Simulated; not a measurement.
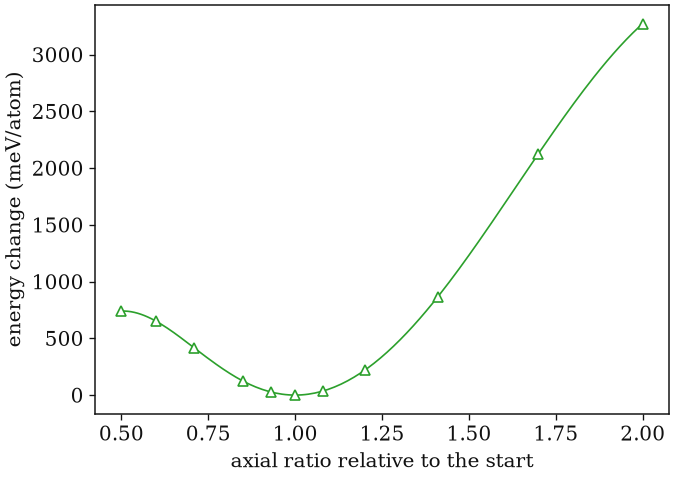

The plot gives the computed energy change against relative axial ratio.

Computed with an electronic-structure code: deformation of a crystal at fixed volume, lengths along the axis scaled against those across it, fractional coordinates fixed, by plane-wave density functional theory with PAW datasets, free energies less that of the undisturbed cell, pressure positive in compression; scalar-relativistic. Level: PBEsol, no spin polarisation.

For which of these solids was it computed?
A. Cu, Fm-3m (No. 225), 11.8 Å³/atom, path tetragonal
B. MgO, Fm-3m (No. 225), 9.4 Å³/atom, path trigonal
C. Ti, Im-3m (No. 229), 17.7 Å³/atom, path tetragonal

Answer. B, MgO: energy change from 0 meV/atom to 3274 meV/atom. The others give: Cu, energy change from 0 meV/atom to 464 meV/atom; Ti, energy change from −51 meV/atom to 202 meV/atom.

For Cu, limits of the calculation: reference crystal is not relaxed.

For MgO, limits of the calculation: gap closes along the scan on a mesh chosen for the insulator; no spin polarisation, a magnetic state may lie lower.

For Ti, limits of the calculation: reference crystal is not relaxed.

Cost: 35 of the runs behind this (PBEsol single point) took 1.2 to 17 s of wall time each (median 9.7 s), on one thread of various Arm Neoverse and Intel Xeon processors. Launch command: `dft run input.yaml --threads 1 --pin off --max-ram 2560MiB --backend cpu --events-out ev --progress --plain --runs-dir out`. The hosts were shared, and the program was a development build.
